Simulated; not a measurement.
# CrO₂: what the electrons do

Space group Pnnm; the calculation finds a residual pressure of about −2 GPa at this fixed cell; spin-polarised. Net moment 4.0 μB in the 6-atom cell of the calculation; not all magnetic orders were tried. Effective Hubbard U: 3.7 eV on Cr d. The cell comes from a database of computed structures, not from a measurement.

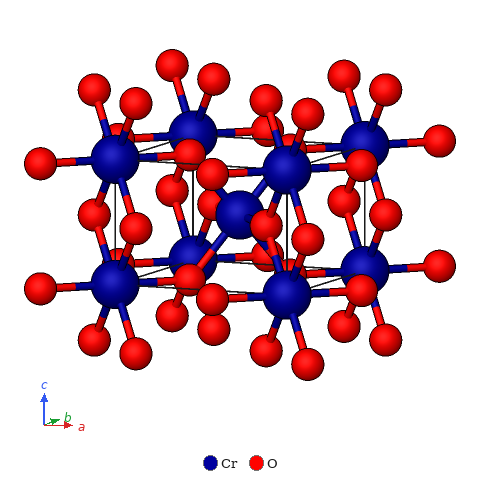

The conventional cell.

Input file:

```
crystal:
  lattice:
    - [4.4480510066, 0.0, 0.0]
    - [0.0, 4.5292350067, 0.0]
    - [0.0, 0.0, 2.985964]
  atoms:
    - { symbol: Cr, position: [0.5, 0.5, 0.5], spin: 3.0 }
    - { symbol: Cr, position: [0.0, 0.0, 0.0], spin: 3.0 }
    - { symbol: O, position: [0.792969, 0.189817, 0.5] }
    - { symbol: O, position: [0.207031, 0.810183, 0.5] }
    - { symbol: O, position: [0.707031, 0.689817, 0.0] }
    - { symbol: O, position: [0.292969, 0.310183, 0.0] }
magnetization:
  spin_polarized: true
basis:
  ecutwfc: 420
  fft_grid_basis: typed
kpoints:
  mp_grid: { grid: [6, 6, 8] }
hamiltonian:
  xc: pbe
  hubbard: { sites: [{ species: Cr, l: d, u_eff: 3.7 }] }
scf:
  occupations: { method: gaussian, width: 0.05 }
output:
  forces: true
  stress: true
  eigenvalues: true
  bader: true
  write_density: true
  volumetric_format: npy
  populations: true
  elf: true
```

Run with:

```sh
dft run input.yaml --threads 2 --pin off --max-ram 4096MiB --backend cpu --events-out ev --progress --plain --runs-dir out
```

The picture shows the conventional cell (a = 4.45 Å, b = 4.53 Å, c = 2.99 Å, α = 90.00°, β = 90.00°, γ = 90.00°).

The calculation used DFT PBE+U, scalar-relativistic, plane waves, PAW.

Core electrons are frozen (PAW), so the maps are meaningful between the atoms, not at the nuclei.

### 1. Bonding charge

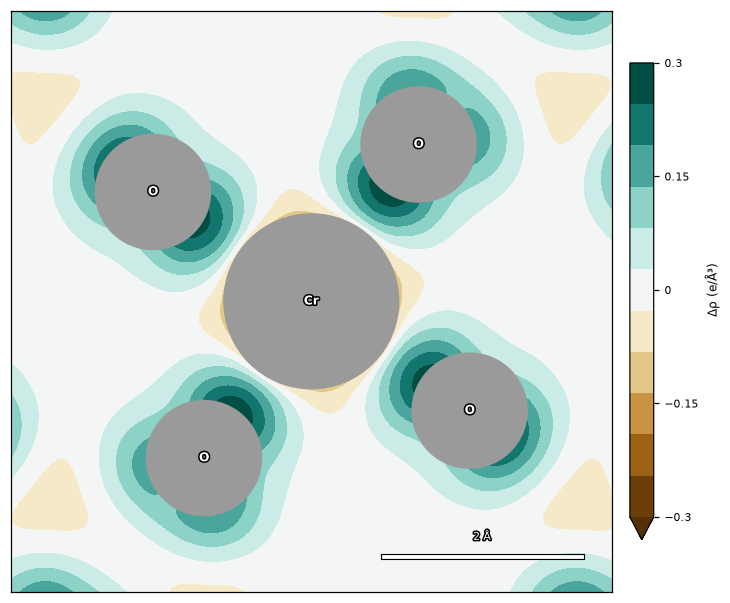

Bonding charge density, ρ(crystal) − Σ ρ(neutral atoms): a map on the (111) plane of the conventional cell, with grey discs over the atomic cores. Cores are masked to 0.9 Å (Cr) and 0.6 Å (O).

Question: Describe the bonding charge.

Answer: Cr–O (1.92 Å): Δρ is +0.06 e/Å³ at the midpoint (close to a masked core, so read it with care).
- Cr–Cr (2.99 Å): Δρ is −0.008 e/Å³ at the midpoint (this contact isn't in the plane drawn).
- Over the whole cell, outside the masked cores, the largest gain lies at the edge of the masked core of O, and the largest loss lies at the edge of the masked core of Cr.
- The rearranged charge, half the integral of |Δρ|, is about 0.28 e an atom.
- Bader charges: Cr +1.99 and O −1.00 e.

### 2. Moving an atom

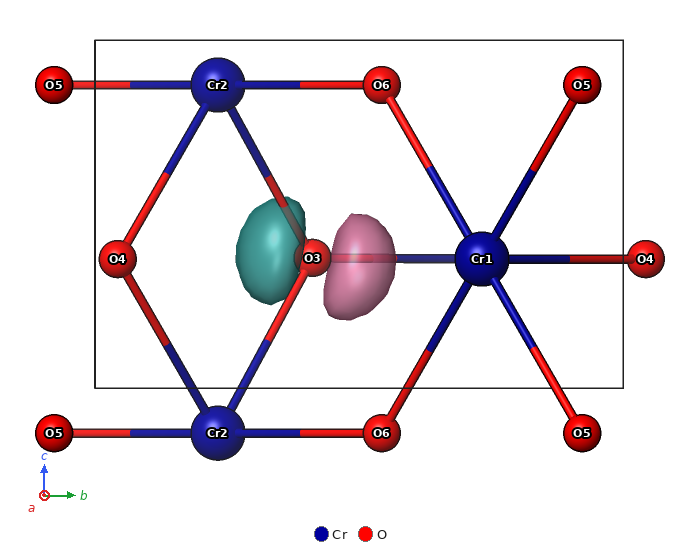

CrO₂: one atom of the 6-atom cell (and its periodic copies) was moved a little. Density after less density before, teal at +0.3 and pink at −0.3 e/Å³, seen along the a axis; cell a = 4.45 Å, b = 4.53 Å, c = 2.99 Å, α = 90.00°, β = 90.00°, γ = 90.00°. The lobes lie largely inside the PAW sphere, where the density is a smoothed one.

Question: Find the displaced atom and its direction.

Answer: O3 moved towards the teal lobe, to the left in the picture. In the run the shift was 0.05 Å roughly along [0 −1 0] in the axes of the cell drawn.

Question: How much does the computed force on the atom change?

Answer: The force on it changes by 0.64 eV/Å along the move, against it: a stiffness of about 13 eV/Å² for this sublattice shift.

### 3. Change of volume

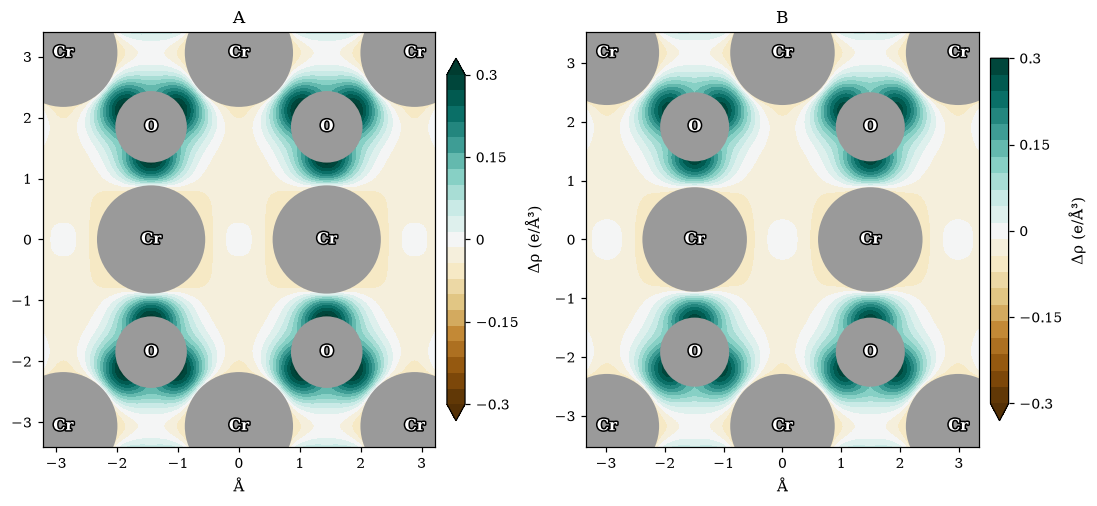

CrO₂: deformation density on the (11̄0) plane of the conventional cell at two volumes, with the same fractional coordinates and one colour scale. Grey discs cover the cores. Panel A has 90 % of the volume of panel B.

Question: How do bonds, bonding charge and pressure respond to this change of volume?

Answer: The pressure is −2 GPa in B and 24 GPa in A.
- Bader charges in B: Cr +1.99 and O −1.00 e; in A: Cr +2.02 and O −1.01 e.
- The rearranged charge is 0.28 e an atom in B and 0.29 e in A.
- The net moment is 4.00 μB a cell in B and 4.00 μB in A.

### 4. Putting it together

Charge passes from Cr (Pauling electronegativity 1.66) to O (3.44), the direction that the scale predicts; the Bader charges fall short of whole formal charges, as they usually do. The two pressures give a mean stiffness −ΔP/Δln V of about 246 GPa over this range, with the atoms held at their fractional positions.

Run times: 52 s (base cell), 87 s (moved atom) and 42 s (scaled cell), on 2 threads of Arm Neoverse V1 (shared host).
